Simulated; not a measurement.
**Geometry relaxation, with input and output: Mo5Si (part 2 of 2)**

The same run, continued: Mo5Si (slab, 6 atoms in the cell); DFT PBE, scalar-relativistic, plane waves, PAW, no spin polarisation; cutoff 420 eV, 9×9×1 k-mesh, Gaussian smearing of 0.1 eV. The structure derives from an entry of the Crystallography Open Database. The input holds or restrains some coordinates.

Geometry of the input (Å; fractional positions):
```
3.1604  0.0000  0.0000
0.0000  3.1604  0.0000
0.0000  0.0000  25.3209
Mo 0.5000  0.5000  0.3357
Mo 0.0000  0.0000  0.3981
Mo 0.5000  0.5000  0.4589
Mo 0.0000  0.0000  0.5239
Mo 0.5000  0.5000  0.5787
Si 0.0000  0.5000  0.6632
```

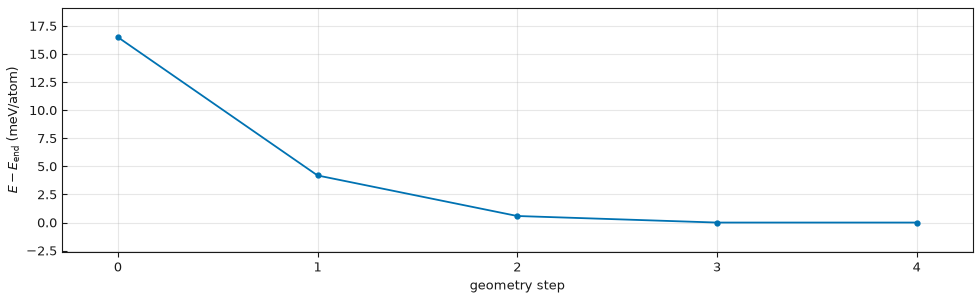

*Progress of the restrained relaxation, step by step (the first geometry is step 0 here and step 1 in the log).*

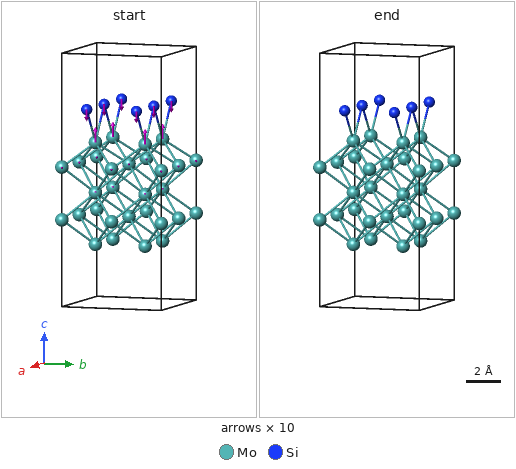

*Before (left) and after (right) the restrained relaxation, at one scale (ball-and-stick view of the 2 × 2 repeat of the cell, with the vacuum cut short, seen slightly off an axis). The pink arrows give the displacements, magnified 10 times.*

After 4 geometry steps the energy has fallen by 16.5 meV per atom. The largest force component left free by the constraints goes from 1.5 to 0.026 eV/Å. The largest move is that of Mo5, 0.094 Å. By element the largest moves are Mo 0.094 Å, Si 0.072 Å. The cell doesn't change. Among the contacts that change: Mo5–Si6 2.660 → 2.529 Å, Mo4–Mo5 2.631 → 2.689 Å, Mo3–Mo4 2.775 → 2.761 Å, Mo2–Mo3 2.714 → 2.719 Å. Among the angles that change: Si6–Mo5–Si6 72.9° → 77.3°, Mo5–Si6–Mo5 72.9° → 77.3°, Mo4–Mo5–Mo4 116.3° → 112.4°. (Atoms are counted from 1 in the order of the input.)

```
WARN: The output density's exchange-correlation potential varies sharply where the density is thin. Do not read a vacuum level from v_tot or v_xc, or from such a field of the output density. On a cell that repeats whose density bears no net charge and no dipole along the vacuum's axis use v_es (v_loc + v_h of the components); under efield.dipole_correction with no amplitude use v_es + v_field, which holds any external_charges[].barrier, or the levels of the report's work_function block, which leave it out; under a non-zero efield.amplitude the vacuum is tilted and has no level; on a cell that repeats and bears such a dipole with no correction it is tilted too, and efield.dipole_correction with no amplitude gives each side of its ramp a level where efield: is served; in a cell that repeats whose density bears a net charge (total_charge, or a fill off its count) it is curved and has none; of a slab under crystal.periodic whose density bears no net charge use v_es, which has a level on each side, short of where the two are joined; of another it falls or rises all the way out and has none; of a slab beside external_charges read slab_vacuum_level instead, which it has where they leave it neutral. The grid or the basis barely resolves most such structure, and the values can differ between equally converged runs; as a rule a tighter scf.convergence.dr2_threshold does not remove it. Where the density itself ripples (under the LDA too) a higher basis.ecutwfc lessens it. The files hold the spikes' plane waves up to the density's cutoff. Files: v_tot_of_output_density and the like, and their columns of v_z.tsv (output.write_potential); v_xc_of_output_density and the like, and their columns of v_comp_z.tsv (output.write_potential_components). Measured: with its Gaussian average of σ = 0.25 Å subtracted twice, the exchange-correlation potential is over 0.1 eV at 4 of the grid points where the equally averaged density (valence and model cores) is under 1e-3 e/Å³, and 0.126 eV at the most among them, at an averaged density of 6.1e-9 e/Å³. The input density's (outcome.potential() and, of a run that writes arrays, v_tot and v_xc) is over 0.1 eV, so measured, at 1 points of its own thin density, 0.106 eV at the most. See output.write_potential in the manual, Limitations
SCF converged after 3 iterations
Free energy (F): -25411.807826 eV
Harris-Foulkes:  -25411.807826 eV  (|F-HF|=3.85e-8)
Internal energy: -25411.769450 eV  (E = F + TS)
E sigma→0 (E₀):  -25411.788638 eV
Entropy (-TS):   -0.038375 eV (-6.396 meV/atom)
Fermi energy:    4.266899 eV
Dipole field:    D = -0.040893 V/Å  (p = -0.057155 e·Å, saw-weighted, corrected)
Work function:   Φ+ = 5.0317 eV   Φ− = 3.9962 eV
Levels:          The Fermi level and band energies are counted from a zero that moves with the ramp; work functions are not
--- Per-component energies (eV) ---
  E_band       = -1430.432863
  E_kinetic    = 2233.947788
  E_local      = -96298.829655  (includes V_loc(G=0)·N_el)
  E_nonlocal   = 742.317383
  E_hartree    = 46899.642239
  E_xc         = -966.208892
  E_vxc        = -1182.967601  (∫ρ·V_xc dr)
  E_paw        = -16518.676627  (= ΣΔE_a)
  E_vpaw       = -722.010183  (= ΣTr[D̂ρ^β])
  E_aug_tail   = 0.000217  (compensation charges beyond the density's cutoff)
  E_efield     = 0.001169  (sawtooth field / dipole correction)
  E_vefield    = -2.208206  (∫n·V_field dr)
  E_ewald      = 38496.036928
  E_smearing   = -0.038375  (= −TS)
  E_closure    = -0.000000  (closes the sum)
  Σ components = -25411.807826   (vs F -25411.807826, Δ=0.00e0)
--- Forces (eV/Å), atoms counted from 1 ---
  atom   1  Mo     0.00000000     0.00000000     1.21300450
  atom   2  Mo     0.00000000     0.00000000    -1.17518544
  atom   3  Mo     0.00000000     0.00000000    -0.02573581
  atom   4  Mo     0.00000000     0.00000000    -0.01462161
  atom   5  Mo     0.00000000     0.00000000    -0.00006815
  atom   6  Si     0.00000000     0.00000000     0.00261852
  max |Σ_I F_I| component: 1.20e-5 eV/Å
--- Band table (eV; the first three rows and the last of 25) ---
  k-point 0: bands = ["-56.9166", "-56.6888", "-56.5740", "-56.4740", "-56.1963", "-31.1461", "-31.0809", "-31.0801", "-30.9501", "-30.7564", "-30.7546", "-30.7420", "-30.5385", "-30.5363", "-30.4166", "-30.2638", "-30.2589", "-30.1634", "-30.0499", "-30.0452", "-4.4265", "-2.0961", "-0.6652", "-0.5029", "-0.4163", "0.3516", "0.7209", "0.8065", "1.9816", "3.0476", "3.0665", "3.2990", "3.3138", "3.4708", "3.5651", "3.9590", "4.1779", "4.1874", "4.2047", "4.2276", "5.3035", "5.4242", "5.4980", "5.5392", "6.3307"]
  k-point 1: bands = ["-56.9055", "-56.6833", "-56.5715", "-56.4792", "-56.1994", "-31.1774", "-31.1551", "-31.0565", "-30.9109", "-30.8438", "-30.7405", "-30.6660", "-30.6099", "-30.5345", "-30.3599", "-30.2998", "-30.2742", "-30.1438", "-30.0662", "-30.0610", "-4.2717", "-1.8616", "-0.4999", "-0.3565", "-0.2453", "0.3901", "0.7851", "0.9496", "2.0661", "2.7597", "2.8095", "2.9331", "3.4800", "3.5314", "3.6433", "3.6789", "3.8009", "4.2990", "4.6651", "4.8221", "4.8744", "5.1559", "5.6497", "6.1402", "6.1861"]
  k-point 2: bands = ["-56.8753", "-56.6700", "-56.5648", "-56.4935", "-56.2076", "-31.2885", "-31.2516", "-30.9875", "-30.9275", "-30.9027", "-30.6978", "-30.6786", "-30.6313", "-30.5315", "-30.3627", "-30.3182", "-30.2965", "-30.1227", "-30.1110", "-30.0853", "-3.8306", "-1.2432", "-0.2416", "-0.1345", "0.3261", "0.4723", "0.6437", "1.6132", "2.1961", "2.2195", "2.6754", "2.9418", "3.2147", "3.3088", "3.3859", "3.4867", "4.0167", "4.5557", "4.7149", "4.9962", "5.1042", "5.2567", "5.3571", "5.6779", "6.2191"]
  k-point 24: bands = ["-56.7815", "-56.6335", "-56.5294", "-56.5102", "-56.2069", "-31.4582", "-31.4438", "-31.1176", "-31.0708", "-30.8815", "-30.8635", "-30.7482", "-30.6542", "-30.6260", "-30.6034", "-30.3502", "-30.3407", "-30.3194", "-30.1255", "-30.1192", "-1.0311", "-0.2620", "-0.1959", "0.8148", "1.0249", "1.1209", "1.2561", "1.4851", "1.5761", "2.0697", "2.2334", "2.2934", "2.8579", "3.4100", "3.7323", "4.3580", "5.1018", "5.5141", "5.6804", "5.8217", "6.1513", "6.1875", "6.5804", "6.6069", "6.6564"]
--- Relaxed structure (5 steps of the walk, 5 accepted, 0 SCFs on fresh bases) ---
  F+E_penalty+E_count = -25411.80782582 eV   max|allowed force component| = 2.574e-2 eV/Å
  atoms:
    - { symbol: Mo, position: [0.5, 0.5, 0.3356912984] }
    - { symbol: Mo, position: [0.0, 0.0, 0.3980991023] }
    - { symbol: Mo, position: [0.5, 0.5, 0.4592673596283569] }
    - { symbol: Mo, position: [0.0, 0.0, 0.5233244667883945] }
    - { symbol: Mo, position: [0.5, 0.5, 0.5823817105694835] }
    - { symbol: Si, position: [0.0, 0.5, 0.660360516126692] }
```

Trajectory as extended XYZ (Å, eV, eV/Å), 5 frames, from step=1 to step=5
```
6
Lattice="3.1604 0.0000 0.0000 0.0000 3.1604 0.0000 0.0000 0.0000 25.3209" Properties=species:S:1:pos:R:3:forces:R:3 step=1 energy=-25411.70880
Mo    1.5802    1.5802    8.5000    0.0000   0.0000   1.1294
Mo    0.0000    0.0000   10.0802    0.0000   0.0000  -1.1238
Mo    1.5802    1.5802   11.6195    0.0000   0.0000  -0.1101
Mo    0.0000    0.0000   13.2644    0.0000   0.0000  -0.6918
Mo    1.5802    1.5802   14.6528    0.0000   0.0000   1.4730
Si    0.0000    1.5802   16.7928    0.0000   0.0000  -0.6767
6
Lattice="3.1604 0.0000 0.0000 0.0000 3.1604 0.0000 0.0000 0.0000 25.3209" Properties=species:S:1:pos:R:3:forces:R:3 step=2 energy=-25411.78266
Mo    1.5802    1.5802    8.5000    0.0000   0.0000   1.2028
Mo    0.0000    0.0000   10.0802    0.0000   0.0000  -1.2554
Mo    1.5802    1.5802   11.6123    0.0000   0.0000   0.5304
Mo    0.0000    0.0000   13.2697    0.0000   0.0000   0.0546
Mo    1.5802    1.5802   14.8236    0.0000   0.0000  -0.4375
Si    0.0000    1.5802   16.8015    0.0000   0.0000  -0.0938
6
Lattice="3.1604 0.0000 0.0000 0.0000 3.1604 0.0000 0.0000 0.0000 25.3209" Properties=species:S:1:pos:R:3:forces:R:3 step=3 energy=-25411.80432
Mo    1.5802    1.5802    8.5000    0.0000   0.0000   1.1873
Mo    0.0000    0.0000   10.0802    0.0000   0.0000  -1.2848
Mo    1.5802    1.5802   11.6235    0.0000   0.0000  -0.1388
Mo    0.0000    0.0000   13.2251    0.0000   0.0000   0.1439
Mo    1.5802    1.5802   14.7201    0.0000   0.0000  -0.0204
Si    0.0000    1.5802   16.6764    0.0000   0.0000   0.1125
6
Lattice="3.1604 0.0000 0.0000 0.0000 3.1604 0.0000 0.0000 0.0000 25.3209" Properties=species:S:1:pos:R:3:forces:R:3 step=4 energy=-25411.80782
Mo    1.5802    1.5802    8.5000    0.0000   0.0000   1.2129
Mo    0.0000    0.0000   10.0802    0.0000   0.0000  -1.1753
Mo    1.5802    1.5802   11.6291    0.0000   0.0000  -0.0257
Mo    0.0000    0.0000   13.2510    0.0000   0.0000  -0.0147
Mo    1.5802    1.5802   14.7464    0.0000   0.0000   0.0000
Si    0.0000    1.5802   16.7209    0.0000   0.0000   0.0027
6
Lattice="3.1604 0.0000 0.0000 0.0000 3.1604 0.0000 0.0000 0.0000 25.3209" Properties=species:S:1:pos:R:3:forces:R:3 step=5 energy=-25411.80783
Mo    1.5802    1.5802    8.5000    0.0000   0.0000   1.2130
Mo    0.0000    0.0000   10.0802    0.0000   0.0000  -1.1752
Mo    1.5802    1.5802   11.6291    0.0000   0.0000  -0.0257
Mo    0.0000    0.0000   13.2510    0.0000   0.0000  -0.0146
Mo    1.5802    1.5802   14.7464    0.0000   0.0000  -0.0001
Si    0.0000    1.5802   16.7209    0.0000   0.0000   0.0026
```

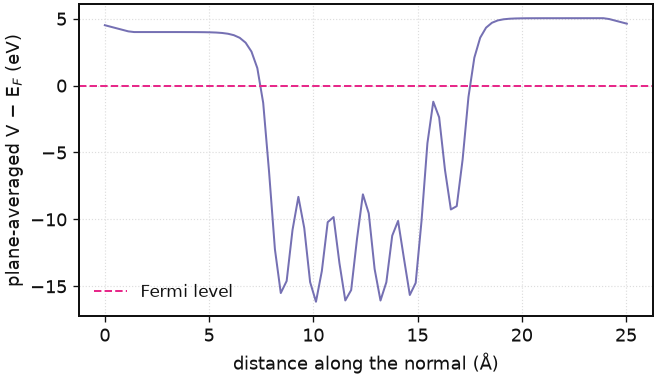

*Plane average of the electrostatic potential energy of an electron across the cell, from the Fermi level.*

The vacuum level lies 5.03 eV above the Fermi level on the upper side and 4.00 eV on the lower.

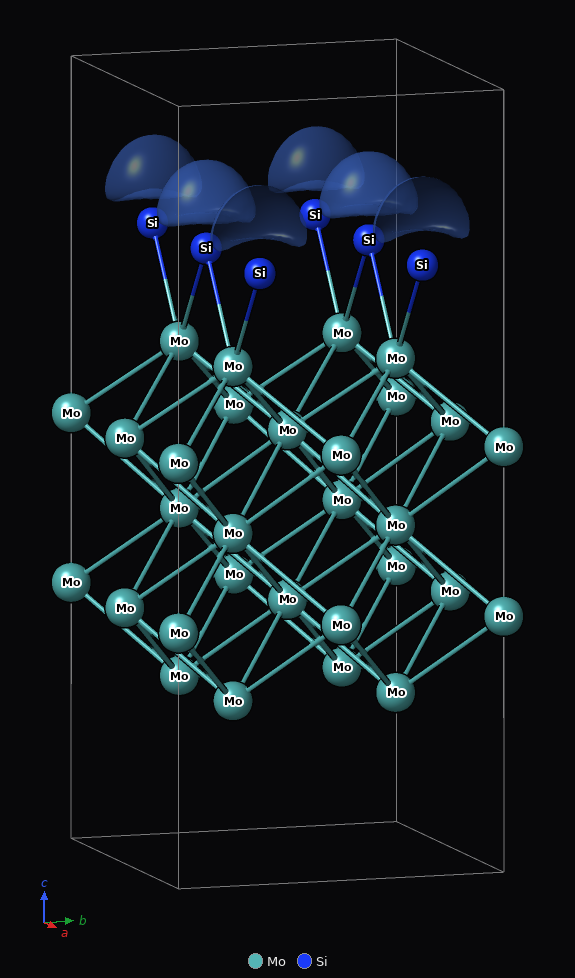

*Isosurface of the ELF at 0.85 (blue), seen slightly off an axis. Core shells and regions of very low density are left out. Sticks mark near contacts.*

Along the contacts the grid gives the following. Si–Mo (2.53 Å): the ELF is about 0.45 at the midpoint. Mo–Mo (2.69 Å): the ELF is about 0.35 at the midpoint (no localised pair between them). The fields are those of the smooth PAW valence density.

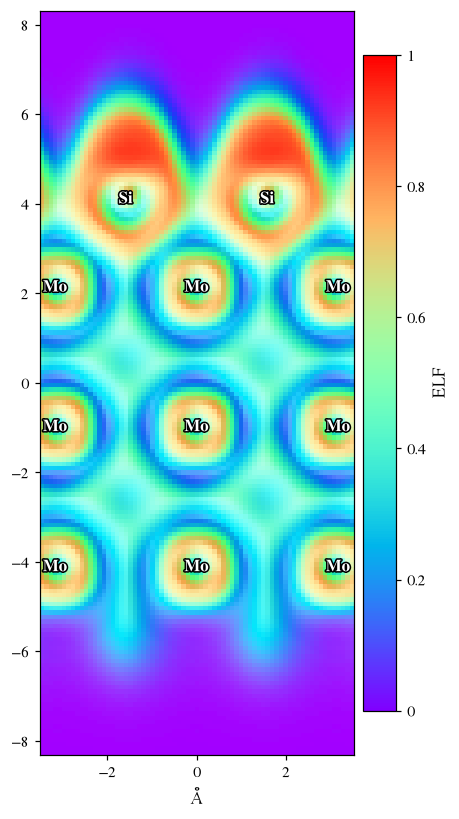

*ELF on the (010) plane of the calculation cell, a cut from vacuum to vacuum.*

Si–Mo (2.53 Å): the ELF is about 0.45 at the midpoint. The strong features right at Mo lie inside the PAW spheres (semicore, d or f shells) and say nothing about bonding.

Summary

- outcome: converged under the restraints of the input
- electrons treated: 74
- free energy: −25411.8078 eV
- work function, top face: 5.03 eV
- work function, bottom face: 4.00 eV
- Fermi energy: 4.267 eV
- gap on the k-point mesh: none (metallic)
- final volume: 252.91 Å³
- work function (upper face): 5.03 eV
- largest force (length of the vector) at the end, held atoms and coordinates included: 1.213 eV/Å
- wall time: 2.7 min
- peak memory: 0.54 GiB

Notes

The program warns: the exchange-correlation potential is rough where the density is thin.

Hardware: one thread of Arm Neoverse V2. The host was shared, and the program was a development build.
